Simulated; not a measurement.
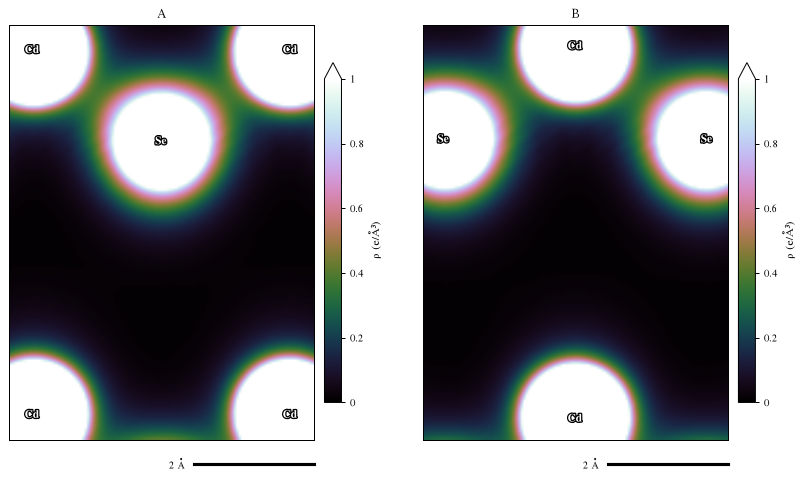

CdSe. The valence electron density of two cells that differ in size, on the (101̄) plane of each (indices in the axes of the calculation cell), at one length scale and on one colour scale: B has 29.7 Å³ an atom and A 28.0.

Level of theory: DFT PBE, scalar-relativistic, plane waves, PAW.

Core electrons are frozen (PAW), and the valence fields are smoothed inside the atomic spheres.

The larger cell:

```cif
data_structure
_symmetry_space_group_name_H-M 'P 1'
_symmetry_Int_Tables_number 1
_cell_length_a 4.3818
_cell_length_b 4.3818
_cell_length_c 4.3818
_cell_angle_alpha 60.000
_cell_angle_beta 60.000
_cell_angle_gamma 60.000
_cell_volume 59.49
loop_
_atom_site_label
_atom_site_type_symbol
_atom_site_fract_x
_atom_site_fract_y
_atom_site_fract_z
_atom_site_occupancy
Cd1 Cd 0.00000 0.00000 0.00000 1
Se1 Se 0.75000 0.75000 0.75000 1
```

The smaller cell: a = 4.292 Å, b = 4.292 Å, c = 4.292 Å, α = 60.00°, β = 60.00°, γ = 60.00°.

What changes from the larger cell to the smaller?

Answer. From the larger cell to the smaller, the shortest Cd–Se contact goes from 2.68 to 2.63 Å, and the density at its midpoint from 0.36 to 0.39 e/Å³; the pressure goes from 0.0 to 3.2 GPa; the Kohn–Sham gap goes from 0.49 eV to 0.62 eV.

Cost: of two timed runs behind this (PBE single point; inputs of 2 atoms), the shorter took 4.9 s of wall time and the longer 32 s, on one thread of Arm Neoverse V2. Launch command: `dft run input.yaml --threads 1 --pin off --max-ram 2560MiB --backend cpu --events-out ev --progress --plain --runs-dir out`. The hosts were shared with other jobs. The program was a development build.
